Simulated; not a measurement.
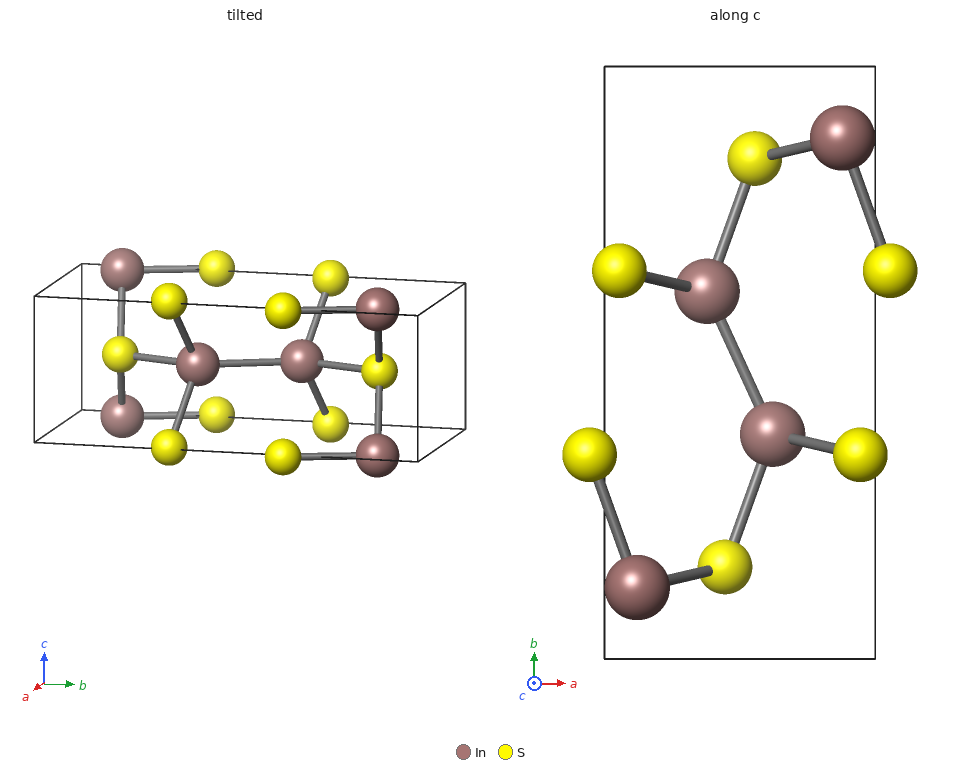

Structure drawing (ball-and-stick), viewed slightly off an axis and along the c axis. The conventional unit cell is drawn as a box. Cell: a = 4.88 Å, b = 10.68 Å, c = 4.00 Å, α = 90.00°, β = 90.00°, γ = 90.00°.

Origin of the cell: a structure as deposited in the Crystallography Open Database. Earlier steps of the study, as a rule a relaxation of our own, may have changed the cell and positions, so they can lie some per cent off the listed ones. A calculation with the program used it as input.

Question: What structure is drawn here?

Answer: The formula is InS. The symmetry is that of Pnnm (No. 58), on a primitive orthorhombic lattice. The cell holds 8 atoms (4 In, 4 S), Z = 4. Each In atom has three S and one In (about 2.6 Å to S, 2.8 Å to In) around it. Each S is bonded to three In in a trigonal pyramidal arrangement at about 2.5 Å. The bonds build a three-dimensional framework.

Level of theory: DFT PBE, scalar-relativistic, plane waves, PAW. Settings were a cutoff energy of 420 eV, a 6×4×8 mesh of k-points, Gaussian smearing of 0.02 eV, no spin polarisation.

Question: How large a gap does the method give, if there is one?

Answer: A semiconductor at this level, with a gap of 1.50 eV, indirect.

Question: What charge does Bader's analysis assign to each element?

Answer: In +0.89 e; S -0.89 e.

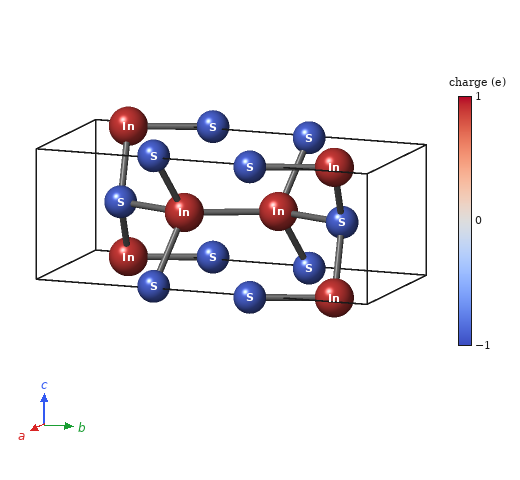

The atoms coloured by those charges. The run's cell of 8 atoms is drawn.

Question: Does this geometry sit at a stationary point of the energy?

Answer: Yes. The largest force is 0.01 eV/Å. The pressure is 0.0 GPa, close to zero.

Time and hardware: a run of the PBE single point behind this (8 atoms in its input) took 4.3 min of wall time on one thread of Arm Neoverse V1, with a peak memory of 1.3 GiB. Command: `dft run input.yaml --threads 1 --pin off --max-ram 2560MiB --backend cpu --events-out ev --progress --plain --runs-dir out`. The host was shared, so the time is rough. The program was a development build.
